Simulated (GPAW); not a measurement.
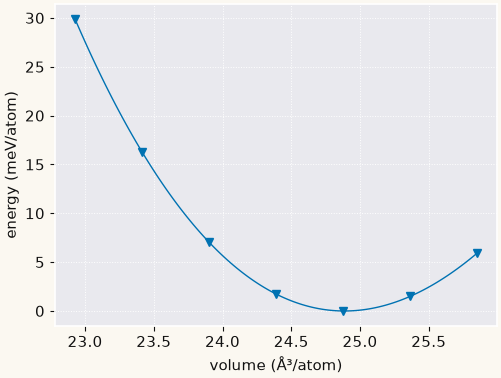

Plotted: energy against volume.

Method: PAW DFT in plane waves, on a grid or in atomic orbitals, no spin polarisation; energies at scaled volumes of the given cell, shape and fractions fixed, counted from the fit's minimum, third-order Birch-Murnaghan fit (GPAW 26.7.0). Level: PBE.

**For which of these solids was it computed?**
A. N, P6_3/mmc (No. 194)
B. SnS, Fm-3m (No. 225)
C. TiS₂, P-3m1 (No. 164)

B, SnS: energy from 0.00 meV/atom to 29.92 meV/atom, V0 24.89 Å³/atom, B0 54.1 GPa. The others give: TiS₂, energy from 0.33 meV/atom to 29.16 meV/atom, V0 19.29 Å³/atom, B0 95.7 GPa; N, energy from 0.21 meV/atom to 51.75 meV/atom, V0 7.044 Å³/atom, B0 190 GPa.

For N, limits of the calculation: shape and atomic fractions are frozen while scaling, which makes layered, chain and framework solids too stiff.

For TiS₂, limits of the calculation: shape and atomic fractions are frozen while scaling, which makes layered, chain and framework solids too stiff.

Cost: 3 timed runs behind this (PBE equation of state; inputs of 2 to 3 atoms) took 74 s to 4.4 min of wall time each, on one thread of AMD EPYC 9R45 (Zen 5) or Arm Neoverse V1. The hosts were shared, so the times are rough.
